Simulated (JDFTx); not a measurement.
# CsI: 7 runs along one coordinate

System: CsI (Pm-3m, 2 atoms in the cell).
Method: Kohn-Sham DFT of a periodic cell, PBE, PseudoDojo-SR-PBE-0.5-standard, no spin polarisation (JDFTx 1.7.0 (patched build)).

The 7 runs differ only in the geometry, by an even scaling of the cell at fixed fractional positions. The structure derives from an entry of the Crystallography Open Database.

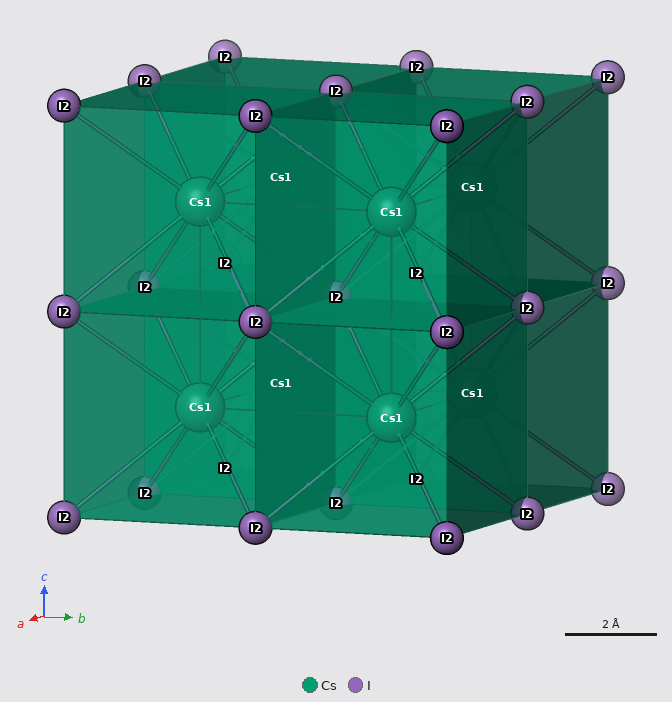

Figure 1. The structure of run 4 (polyhedral view of the cell of the calculation, seen slightly off an axis; polyhedra are completed across the faces of the cell; atoms are numbered from 1 in the order of the input).

**Input of run 4**
```
lattice \
    8.6298122933     0.0000000000     0.0000000000 \
    0.0000000000     8.6298122933     0.0000000000 \
    0.0000000000     0.0000000000     8.6298122933
coords-type Lattice
ion Cs     0.0000000000     0.0000000000     0.0000000000 1
ion I      0.5000000000     0.5000000000     0.5000000000 1

ion-species pseudo/Cs.upf
ion-species pseudo/I.upf
elec-cutoff 35
elec-ex-corr gga-PBE
kpoint-folding 6 6 6
elec-smearing Fermi 0.0018374661
elec-n-bands 14
electronic-SCF nIterations 100 energyDiffThreshold 1e-08
electronic-minimize nIterations 30 energyDiffThreshold 1e-7
forces-output-coords Cartesian

dump-name run.$VAR
dump End Ecomponents EigStats BandEigs Kpoints Forces Stress
```

Command:
```bash
jdftx -c 1 -i CsI.in -o CsI.out
```

Lattice vectors (Å) and fractional positions of run 4:
```
   4.566700    0.000000    0.000000
   0.000000    4.566700    0.000000
   0.000000    0.000000    4.566700
Cs  0.000000  0.000000  0.000000
I   0.500000  0.500000  0.500000
```

Run 5 differs from it as follows:
```diff
-    8.6298122933     0.0000000000     0.0000000000 \
-    0.0000000000     8.6298122933     0.0000000000 \
-    0.0000000000     0.0000000000     8.6298122933
+    8.6869650336     0.0000000000     0.0000000000 \
+    0.0000000000     8.6869650336     0.0000000000 \
+    0.0000000000     0.0000000000     8.6869650336
```

**Results, with one run withheld**

| run | volume per atom (Å³) | free energy per atom, from the lowest run given (meV) | pressure (GPa) | gap on the mesh (eV) |
| --- | --- | --- | --- | --- |
| 1 | 44.762 | 27.93 | 1.69 | 4.10 |
| 2 | 45.714 | 18.90 | 1.34 | 4.02 |
| 3 | 46.666 | 11.90 | 1.02 | 3.95 |
| 4 | 47.619 | 6.69 | 0.73 | 3.88 |
| 5 | 48.571 | ? | ? | ? |
| 6 | 49.523 | 0.90 | 0.25 | 3.76 |
| 7 | 50.476 | 0.00 | 0.05 | 3.70 |

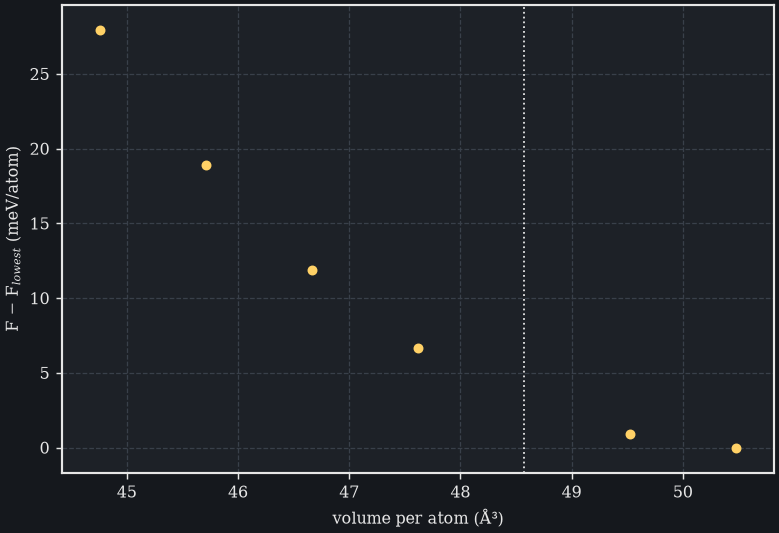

Figure 2. Free energy per atom of the runs given; the dotted line marks run 5.

Estimate the energy of run 5 from the others.

A cubic polynomial in V^(−2/3) (the Birch–Murnaghan form), fitted to the 6 runs given, misses them by under 0.01 meV per atom. With x = V^(−2/3) − 0.07636 Å⁻², it reads F = 7.7777 + 4656.7 x + 7.0982e+05 x² + 5.0033e+06 x³ (meV per atom). At run 5 it gives 3.08 meV per atom, and the run itself gives 3.08. The slope of the fit gives a pressure −dF/dV of 0.48 GPa there, and the run prints 0.48 GPa. The fit has no minimum inside this range. The gap on the mesh goes, without turning, from 4.10 eV in run 1 to 3.70 eV in run 7; run 5 has 3.82 eV. These are gaps of this functional on this mesh, which can miss the band edges; they aren't the measured gap.

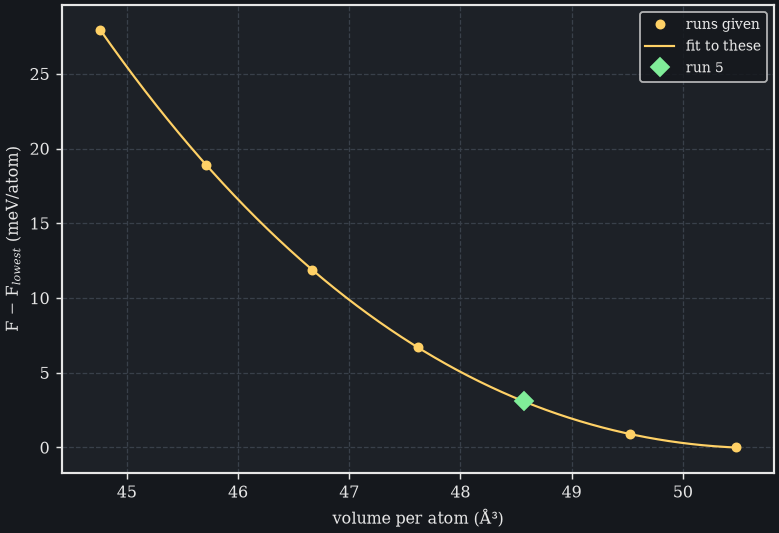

Figure 3. The fit and the withheld run.

**Some lines of the output (run 5)**
```
[...]
unit cell volume = 655.548
     Etot =      -32.1791665728980618
        F =      -32.1791665728980618
	HOMO-LUMO gap: +0.140288
	Optical gap  : +0.143556 at state 0 ( [ +0.000000 +0.000000 +0.000000 ] spin 0 )
```

Notes on the run: WARNING: large normalization error in atomic orbital 2s (integral: 0.961980). Points of doubt noted for this run: empty levels loose.

Timing: 7 timed runs behind this (PBE equation of state; inputs of 2 atoms) needed 1.9 to 2.1 min of wall time each (median 1.9 min), on one thread of Arm Neoverse V2. The hosts were shared with other jobs, which can slow a run.
